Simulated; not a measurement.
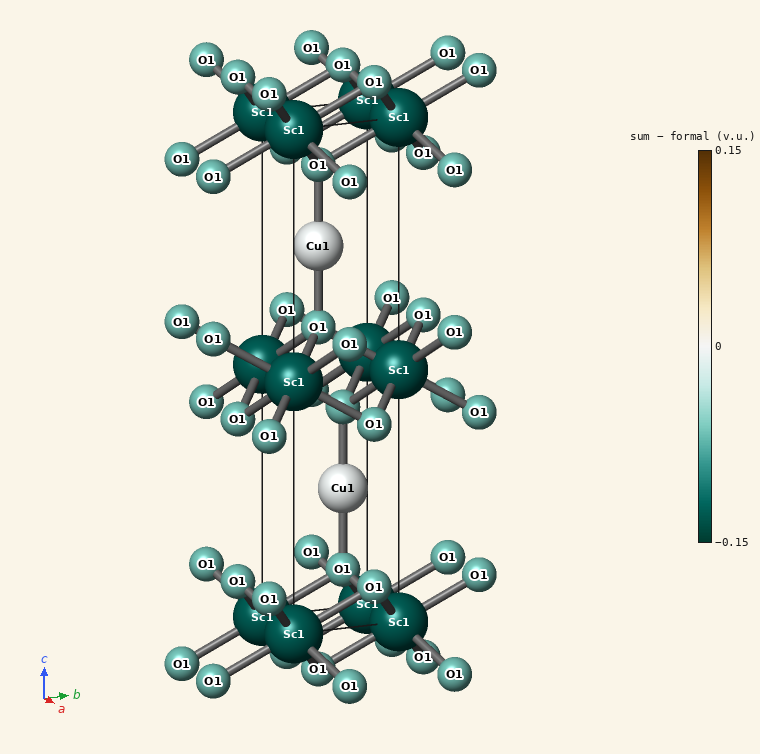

Atoms of ScCuO₂ (P6_3/mmc, No. 194) coloured by their computed bond-valence sum less the size of their formal valence (view slightly off an axis).

Bond valence s = exp((R0 − d)/b), R0 fitted to published crystal structures with b = 0.37 Å; R0 in Å: Cu+–O 1.566; Sc3+–O 1.839.

Source of the atomic positions: the geometry relaxed with DFT, PAW plane waves, r2scan+U.

```
CELL_PARAMETERS angstrom
3.21074 0.00000 0.00000
-1.60537 2.78058 0.00000
0.00000 0.00000 11.42841
ATOMIC_POSITIONS crystal
Cu 0.33333 0.66667 0.25000
Cu 0.66667 0.33333 0.75000
Sc 0.00000 0.00000 0.00000
Sc 0.00000 0.00000 0.50000
O 0.33333 0.66667 0.08903
O 0.66667 0.33333 0.58903
O 0.33333 0.66667 0.41097
O 0.66667 0.33333 0.91097
```

Site labels: Cu1 at 0.333, 0.667, 0.250; Sc1 at 0.000, 0.000, 0.000; O1 at 0.333, 0.667, 0.089.

Q: Which site departs most from its formal valence?

A: Sc1, whose sum is 2.88 against 3: it is underbonded, its bonds being long for the ion.

Q: Give the sums of all sites.

A:
```csv
site,"x, y, z",formal valence,bond-valence sum,difference
Cu1,"0.333, 0.667, 0.250",+1,1.00,0.00
Sc1,"0.000, 0.000, 0.000",+3,2.88,-0.12
O1,"0.333, 0.667, 0.089",−2,1.94,-0.06
```

Q: Is the structure strained by this measure?

A: The global instability index (root mean square of the differences over all atoms) is 0.08 v.u.: little strain.

Cost: the run behind this (8 atoms in its input) took 4.4 min (wall time) on 2 threads (processor not recorded). Launch command: `dft run input.yaml --threads 2 --pin off --max-ram 4096MiB --backend cpu --events-out ev --progress --plain --runs-dir out`. The program was a development build.
